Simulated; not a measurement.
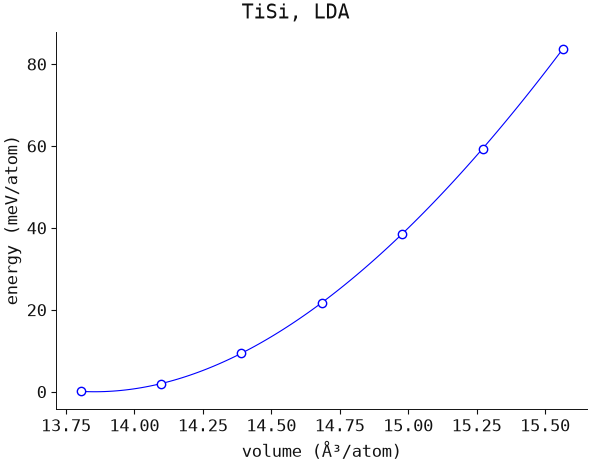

The picture above shows the energy against volume for TiSi, space group Amm2 (No. 38).

Cell as given: a = 3.799 Å, b = 2.800 Å, c = 2.800 Å, α = 80.36°, β = 90.00°, γ = 90.00°; 2 atoms.

Method: plane-wave DFT, no spin polarisation; energies at scaled volumes of the given cell, shape and fractions fixed, counted from the fit's minimum, third-order Birch-Murnaghan fit. Level: LDA.

```csv
setting,value
k mesh,7×10×10
occupations,Fermi–Dirac
smearing width,0.05 eV
potentials,built-in PAW
wave cutoff,420 eV
density cutoff,1680 eV
```

This calculation gives: equilibrium volume 13.86 Å³/atom and bulk modulus 155 GPa.

Now the level changes from LDA to PBEsol. How do these quantities change?

The equilibrium volume rises from 13.86 to 14.22 Å³/atom (+2.6 %) and the bulk modulus falls from 155 to 147 GPa (−5.2 %).

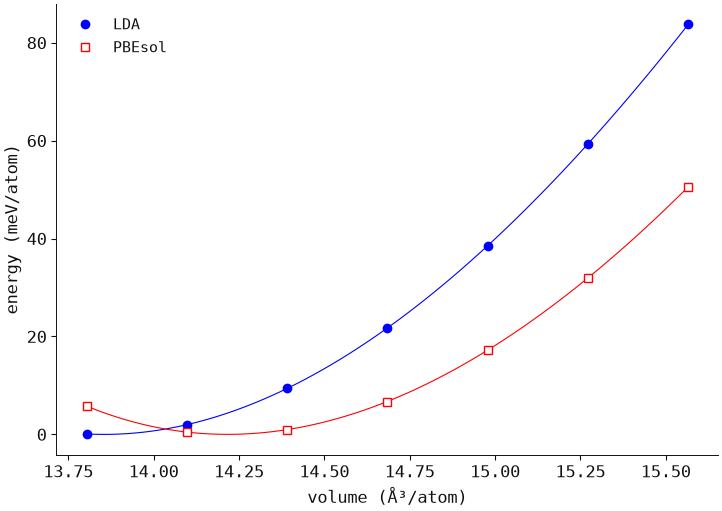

The two results together.

For LDA, limits of the calculation: the fit and the printed pressures may not fully agree, or the minimum may lie near the end of the range; the atomic fractions, and in a volume scan the shape, are frozen while scaling, which makes layered, chain and framework solids too stiff.

For PBEsol, limits of the calculation: the atomic fractions, and in a volume scan the shape, are frozen while scaling, which makes layered, chain and framework solids too stiff.

V0 and the bulk modulus come from third-order Birch–Murnaghan fits.

Wall-clock times with 2 atoms in the input: PBEsol single point (7 runs), 3.1 to 4.7 s each on one thread; LDA single point (7 runs), 5.5 to 7.9 s each on 2 threads; PBEsol equation of state, 26 s on one thread; LDA equation of state, 47 s on 2 threads. They ran on Intel Xeon at 2.3 GHz or Intel Xeon at 2.5 GHz (Skylake/Cascade Lake). This isn't a like-for-like benchmark. The hosts were shared, so the times are rough. The program was a development build.
